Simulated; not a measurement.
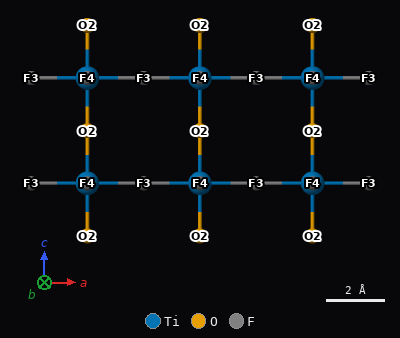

Starting structure of solid TiOF2 (built on the database structure type). A ball-and-stick model of the cell of the calculation, repeated 2 × 1 × 1 with one cell outlined, seen along the b axis.

Method: DFT, PBEsol, plane waves, PAW.

Input file:
```yaml
crystal:
  lattice:
    - [3.9456735411, 0.0, 0.0]
    - [0.0, 3.9456735411, 0.0]
    - [0.0, 0.0, 3.6885076839]
  atoms:
    - { symbol: Ti, position: [0.0, 0.0, 0.0] }
    - { symbol: O, position: [0.0, 0.0, 0.5] }
    - { symbol: F, position: [0.5, 0.0, 0.0] }
    - { symbol: F, position: [0.0, 0.5, 0.0] }
kpoints:
  mp_grid: { grid: [6, 6, 6] }
hamiltonian:
  xc: pbesol
scf:
  occupations: { method: fermi_dirac, width: 0.02 }
relax:
  f_tol: 0.005
  cell: {}
output:
  write_density: true
  write_potential: true
  elf: true
  volumetric_format: npy
```

Command:
```bash
dft run input.yaml --threads 2 --pin off --max-ram 2211MiB --backend cpu --events-out ev --progress --plain --runs-dir out
```

Question: Where does the relaxation end?

Answer: After 4 accepted moves (6 points after the start) the energy has fallen by 5.5 meV per atom. All forces vanish by symmetry, so only the cell relaxes. Pressure: −3.92 GPa at the start and −0.01 GPa at the end. At 2 points the geometry stayed and the basis and grid were re-selected for the new cell (energy shift of 1.4 meV per atom at most each time). No atom moves by more than 0.005 Å relative to the cell. The volume changes by −3.0 %, with a = b 3.946 → 3.899 Å (−1.2 %), c 3.689 → 3.663 Å (−0.7 %). Some distances before and after: Ti1–F3 1.973 → 1.949 Å, Ti1–O2 1.844 → 1.832 Å. The space group stays P4/mmm (No. 123). Cost: 9.6 s on 2 threads of Arm Neoverse V2, on a shared host, peak memory 0.36 GiB.

After the run, drawn alike:

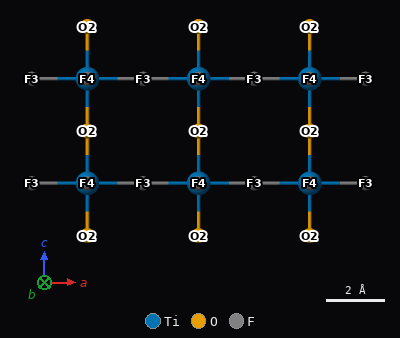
